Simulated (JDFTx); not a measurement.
**A series of single points on CaS**

System: CaS (Fm-3m, 2 atoms in the cell).
Method: Kohn-Sham DFT of a periodic cell, PBEsol, PseudoDojo-SR-PBEsol-0.4.1-standard, no spin polarisation (JDFTx 1.7.0 (patched build)).

The 7 runs differ only in the geometry, by an even scaling of the cell at fixed fractional positions. The structure derives from an entry of the Crystallography Open Database.

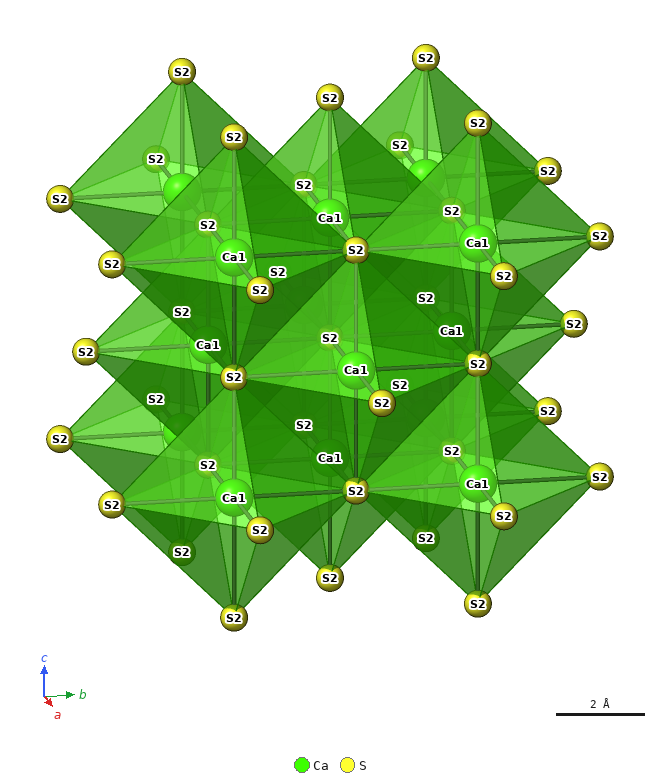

Figure 1. The structure of run 4 (polyhedral view of the cell 4 times as large as that of the calculation, set on its symmetry axes, seen slightly off an axis; polyhedra are completed across the faces of the cell; atoms are numbered from 1 in the order of the input). An atom can appear more than once, as a periodic image.

### Input of run 4
```
lattice \
    0.0000000000     5.3724913723     5.3724913723 \
    5.3724913723     0.0000000000     5.3724913723 \
    5.3724913723     5.3724913723     0.0000000000
coords-type Lattice
ion Ca     0.0000000000     0.0000000000     0.0000000000 1
ion S      0.5000000000     0.5000000000     0.5000000000 1

ion-species pseudo/Ca.upf
ion-species pseudo/S.upf
elec-cutoff 34 272
elec-ex-corr gga-PBEsol
kpoint-folding 8 8 8
elec-smearing Fermi 0.0018374661
elec-n-bands 14
electronic-SCF nIterations 100 energyDiffThreshold 1e-09
electronic-minimize nIterations 30 energyDiffThreshold 1e-7
forces-output-coords Cartesian

dump-name run.$VAR
dump End Ecomponents EigStats BandEigs Kpoints Forces Stress
```

Command:
```bash
jdftx -c 2 -i CaS.in -o CaS.out
```

Run 3 differs from it as follows:
```diff
-    0.0000000000     5.3724913723     5.3724913723 \
-    5.3724913723     0.0000000000     5.3724913723 \
-    5.3724913723     5.3724913723     0.0000000000
+    0.0000000000     5.3364332969     5.3364332969 \
+    5.3364332969     0.0000000000     5.3364332969 \
+    5.3364332969     5.3364332969     0.0000000000
```

### Results, with one run withheld

| run | volume per atom (Å³) | free energy per atom, from the lowest run given (meV) | pressure (GPa) | gap on the mesh (eV) |
| --- | --- | --- | --- | --- |
| 1 | 21.600 | 4.15 | 2.15 | 2.07 |
| 2 | 22.060 | 0.00 | 0.73 | 2.13 |
| 3 | 22.519 | ? | ? | ? |
| 4 | 22.979 | 2.93 | −1.70 | 2.23 |
| 5 | 23.439 | 9.27 | −2.73 | 2.28 |
| 6 | 23.898 | 18.42 | −3.66 | 2.32 |
| 7 | 24.358 | 30.11 | −4.50 | 2.36 |

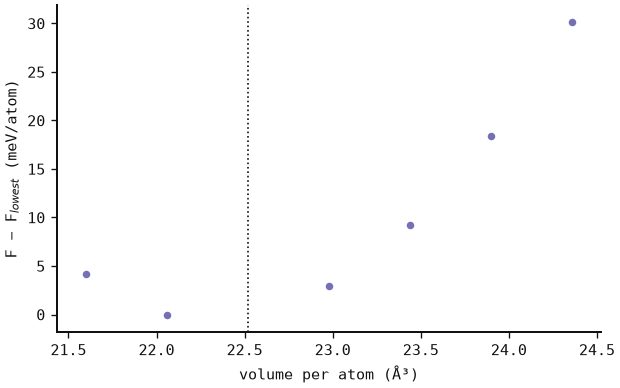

Figure 2. Free energy per atom of the runs given; the dotted line marks run 3.

Estimate the energy of run 3 from the others.

A cubic polynomial in V^(−2/3) (the Birch–Murnaghan form), fitted to the 6 runs given, misses them by under 0.01 meV per atom. With x = V^(−2/3) − 0.12357 Å⁻², it reads F = 3.3879 − 3109.1 x + 6.0401e+05 x² + 4.1765e+05 x³ (meV per atom). At run 3 it gives −0.28 meV per atom, and the run itself gives −0.28. The slope of the fit gives a pressure −dF/dV of −0.53 GPa there, and the run prints −0.55 GPa. The fit has its minimum at 22.322 Å³ per atom, where V d²F/dV² gives 61.6 GPa: the bulk modulus at this level, since symmetry fixes the shape and the positions. The gap on the mesh goes, without turning, from 2.07 eV in run 1 to 2.36 eV in run 7; run 3 has 2.18 eV. These are gaps of this functional on this mesh, which can miss the band edges; they aren't the measured gap.

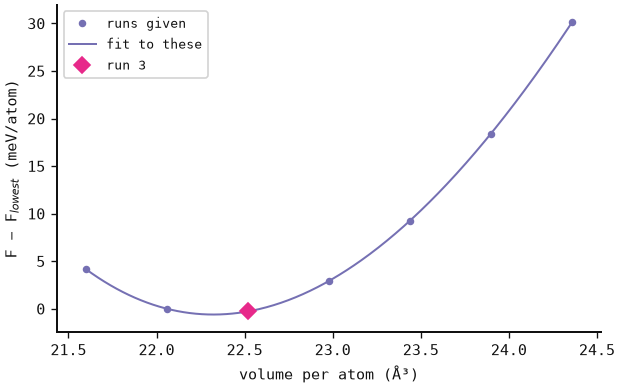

Figure 3. The fit and the withheld run.

### Some lines of the output (run 3)
```
[...]
unit cell volume = 303.937
     Etot =      -47.2817460131221736
        F =      -47.2817460131225289
	HOMO-LUMO gap: +0.080152
	Optical gap  : +0.110952 at state 20 ( [ +0.000000 +0.500000 +0.500000 ] spin 0 )
```

Timing: 7 timed runs behind this (PBEsol equation of state; inputs of 2 atoms) took 45 to 75 s of wall time each (median 46 s), on 2 threads of Arm Neoverse V1. The hosts were shared with other jobs, which can slow a run.
